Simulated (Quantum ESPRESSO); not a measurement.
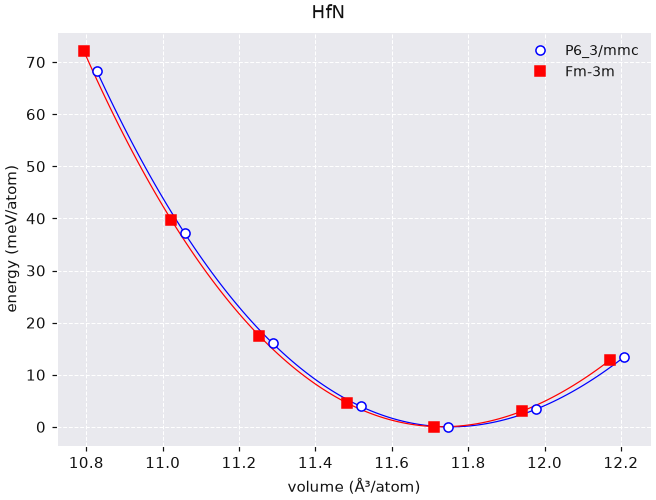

Caption: Energy against volume, with one curve for each structure, for HfN. Each energy curve has its own zero, so the curves don't rank the structures.

Settings that differ: P6_3/mmc: k mesh 10×10×5; Fm-3m: k mesh 10×10×10.

The fitted equilibrium volumes, smallest first, are Fm-3m 11.732, P6_3/mmc 11.753 Å³/atom. The fitted bulk moduli, smallest first, are P6_3/mmc 260.2, Fm-3m 265.7 GPa.

How it was computed, with Quantum ESPRESSO 7.5: plane-wave DFT, no spin polarisation; energies at scaled volumes of the given cell, shape and fractions fixed, counted from the fit's minimum, third-order Birch-Murnaghan fit. Level: PBE.

- occupations: Fermi–Dirac
- smearing width: 0.05 eV
- potentials: SSSP 1.3 efficiency PBE
- wave cutoff: 816.3 eV
- density cutoff: 6531 eV

Caveats: the atomic fractions, and in a volume scan the shape, are frozen while scaling, which makes layered, chain and framework solids too stiff.

Input of one of the runs behind the figure:
```
&CONTROL
  calculation = 'scf'
  prefix = 'pwscf'
  outdir = './tmp'
  pseudo_dir = './pseudo'
  tprnfor = .true.
  tstress = .true.
  disk_io = 'nowf'
/
&SYSTEM
  ibrav = 0
  nat = 2
  ntyp = 2
  ecutwfc = 60
  ecutrho = 480
  nbnd = 15
  occupations = 'smearing'
  smearing = 'fd'
  degauss = 0.00367493
/
&ELECTRONS
  conv_thr = 4d-10
  electron_maxstep = 120
  mixing_beta = 0.5
/
ATOMIC_SPECIES
Hf   178.4900 Hf-sp.oncvpsp.upf
N     14.0070 N.pbe-n-radius_5.UPF
CELL_PARAMETERS angstrom
   0.0000000000    2.2560000000    2.2560000000
   2.2560000000    0.0000000000    2.2560000000
   2.2560000000    2.2560000000    0.0000000000
ATOMIC_POSITIONS crystal
Hf     0.0000000000    0.0000000000    0.0000000000
N      0.5000000000    0.5000000000    0.5000000000
K_POINTS automatic
10 10 10 0 0 0
```

Run as:
```bash
OMP_NUM_THREADS=1 pw.x -in pw.in > pw.out
```

Of two timed runs behind this (PBE equation of state; inputs of 2 to 4 atoms), the shorter needed 1.9 min of wall time and the longer 5.8 min, on one thread of Arm Neoverse V1 or Arm Neoverse V2. The hosts were shared with other jobs.
